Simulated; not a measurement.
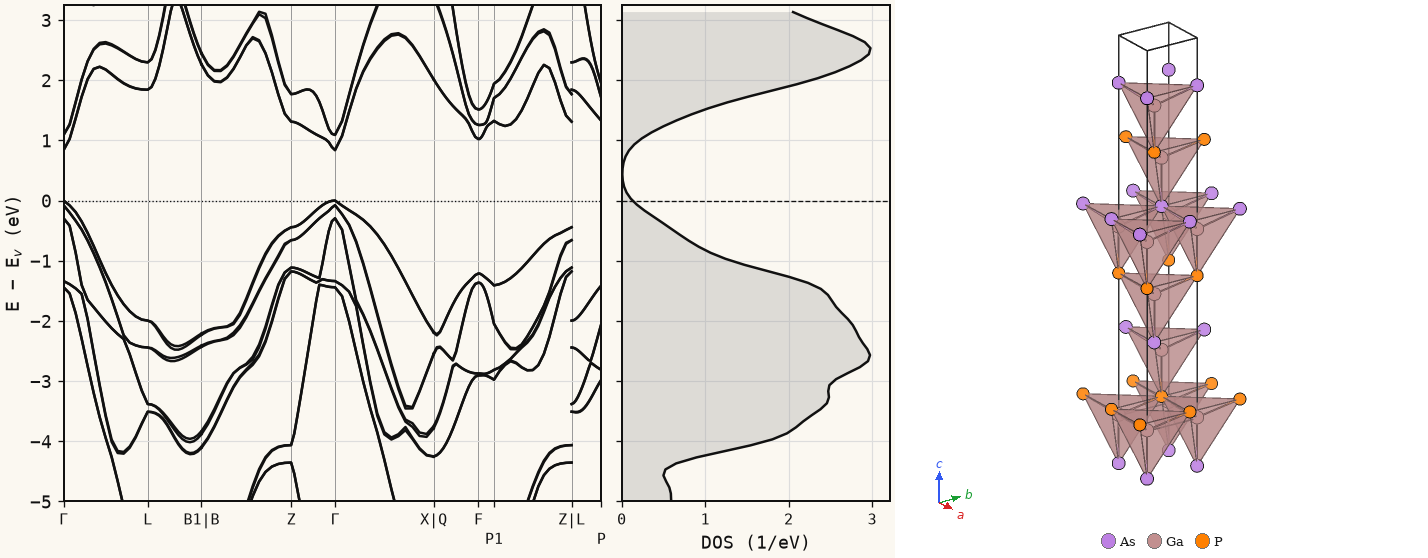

Band structure and density of states, beside the structure. Energies are counted from the top of the valence band. The DOS curve is built from the levels of the k mesh with Gaussians 0.55 eV wide, which also blur the band edges; ripples of that width can come from the mesh.

Calculation on Ga$_{2}$AsP, space group R3m, 4 atoms in the primitive cell; a = 3.930 Å, c = 19.252 Å (hexagonal axes).

PBEsol, built-in PAW, spin-orbit coupling, no magnetisation, 8×8×8 k mesh, 420 eV cutoff.

> Is there a gap? Give its size, its kind and where the band edges lie.

A semiconductor. The gap along this path is 0.84 eV and direct: both edges lie at Γ.

The PAW data sets were made with another functional. LDA, GGA and most meta-GGA functionals understate gaps. The cell comes from a database of computed structures, and whether it is the stable form of this composition wasn't checked. In reduced coordinates of the cell that was run, L is (0.5, 0, 0), B1 is (0.5, 0.188, −0.188), B is (0.812, 0.5, 0.188), Z is (0.5, 0.5, 0.5), X is (0.344, 0, −0.344), Q is (0.656, 0.344, 0), F is (0.5, 0.5, 0), P1 is (0.656, 0.656, 0.188) and P is (0.812, 0.344, 0.344).

Time and hardware: a run of the PBEsol band structure with spin-orbit coupling behind this (4 atoms in its input) took 47 s (wall time) on 2 threads of Intel Xeon 6975P-C (Granite Rapids), with a peak memory of 0.98 GiB. The host was shared with other jobs. The program was a development build.
